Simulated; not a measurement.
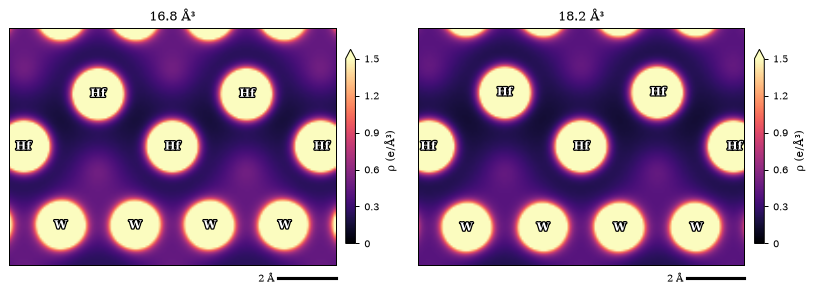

HfW$_{2}$. The valence pseudo-density of cells scaled evenly to different volumes (given per atom above each panel), on the (11̄0) plane of each (indices in the axes of the cell below), at one length scale and on one colour scale.

Computed with DFT PBEsol, scalar-relativistic, plane waves, PAW.

The density is the valence pseudo-density of a PAW calculation; it isn't the true density close to the nuclei.

The largest cell:

```
CELL_PARAMETERS angstrom
0.00000 3.79550 3.79550
3.79550 0.00000 3.79550
3.79550 3.79550 0.00000
ATOMIC_POSITIONS crystal
Hf 0.50000 0.50000 0.50000
Hf 0.75000 0.75000 0.75000
W 0.12500 0.12500 0.12500
W 0.62500 0.12500 0.12500
W 0.12500 0.12500 0.62500
W 0.12500 0.62500 0.12500
```

| volume (Å³/atom) | W–W contact in the plane (Å) | ρ at its midpoint (e/Å³) | pressure (GPa) | 
| --- | --- | --- | --- |
| 16.80 | 2.612 | 0.498 | 16.2 | 
| 17.87 | 2.666 | ? | ? | 
| 18.23 | 2.684 | 0.449 | −4.4 | 

> Estimate the missing row, and compare with the calculation.

Over the known rows ln ρ falls by 1.44 per Å of W–W distance (the line through the two), which gives 0.461 e/Å³ at 2.666 Å; the calculation gives 0.461 e/Å³. For the pressure, a straight line in volume between the neighbouring rows gives 0.8 GPa; the calculation gives 0.0, lower because pressure rises ever faster on compression.

Timing: 3 timed runs behind this (PBEsol single point; inputs of 6 atoms) took 6.9 to 54 s of wall time each, on one thread of Intel Xeon 6975P-C (Granite Rapids). Launch command: `dft run input.yaml --threads 1 --pin off --max-ram 2560MiB --backend cpu --events-out ev --progress --plain --runs-dir out`. The hosts were shared, and the program was a development build.
